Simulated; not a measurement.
Here is a crystal structure:

```
CELL_PARAMETERS angstrom
6.65092 0.00000 0.00000
0.00000 11.65216 0.00000
-2.14369 0.00000 6.28192
ATOMIC_POSITIONS crystal
Ga 0.03030 0.24866 0.50496
Ga 0.53030 0.25134 0.00496
Ga 0.50002 0.08576 0.50122
Ga 0.00002 0.41424 0.00122
Se 0.67101 0.07782 0.88921
Se 0.17101 0.42218 0.38921
Se 0.12864 0.08249 0.35822
Se 0.62864 0.41751 0.85822
Se 0.64025 0.26279 0.39397
Se 0.14025 0.23721 0.89397
Ga 0.53030 0.74866 0.50496
Ga 0.03030 0.75134 0.00496
Ga 0.00002 0.58576 0.50122
Ga 0.50002 0.91424 0.00122
Se 0.17101 0.57782 0.88921
Se 0.67101 0.92218 0.38921
Se 0.62864 0.58249 0.35822
Se 0.12864 0.91751 0.85822
Se 0.14025 0.76279 0.39397
Se 0.64025 0.73721 0.89397
```

**Work out the structure from the coordinates.**

The compound is Ga2Se3. It belongs to space group Cc (No. 9) and has a base-centred monoclinic lattice. The cell has 20 atoms, namely 8 Ga, 12 Se. The polyhedra are GaSe4 tetrahedra; they share corners. Ga bonds to four Se in a distorted tetrahedral arrangement at 2.34 to 2.46 Å. Se takes three kinds of site: 4a with three Ga in a trigonal pyramidal arrangement at 2.45 Å; 4a with two Ga in a bent arrangement at 2.34 to 2.35 Å; 4a with three Ga in a trigonal pyramidal arrangement at 2.45 to 2.46 Å. The bonds build a three-dimensional framework.

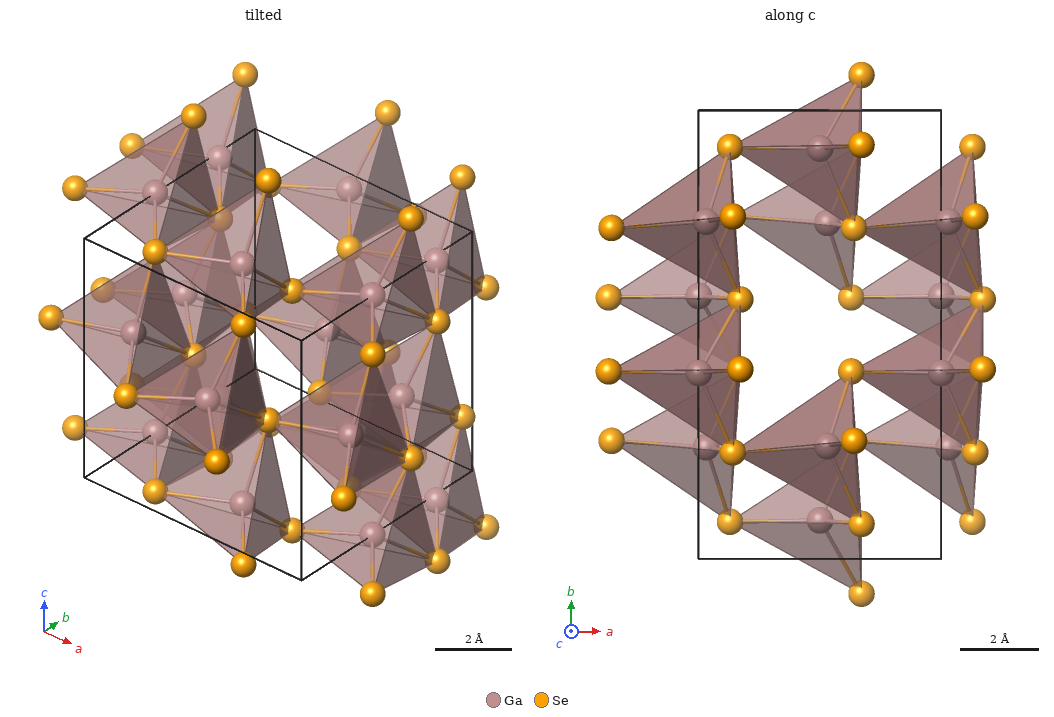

Polyhedral drawing of the structure, looking slightly off an axis and along the c axis. The outline marks the conventional unit cell. Some neighbours outside the box are added.

The initial geometry was a structure listed in the Materials Project. This is the structure after a relaxation with DFT, PBEsol, plane waves, PAW.

Time and hardware: the PBEsol relaxation behind this (10 atoms in its input) took 2.7 min of wall time on 2 threads of AMD EPYC 7R13 (Zen 3), with a peak memory of 0.85 GiB. Launch command: `dft run input.yaml --threads 2 --pin off --max-ram 29491MiB --backend cpu --events-out ev --progress --plain --runs-dir out`. The host was shared, so the time is rough. The program was a development build.
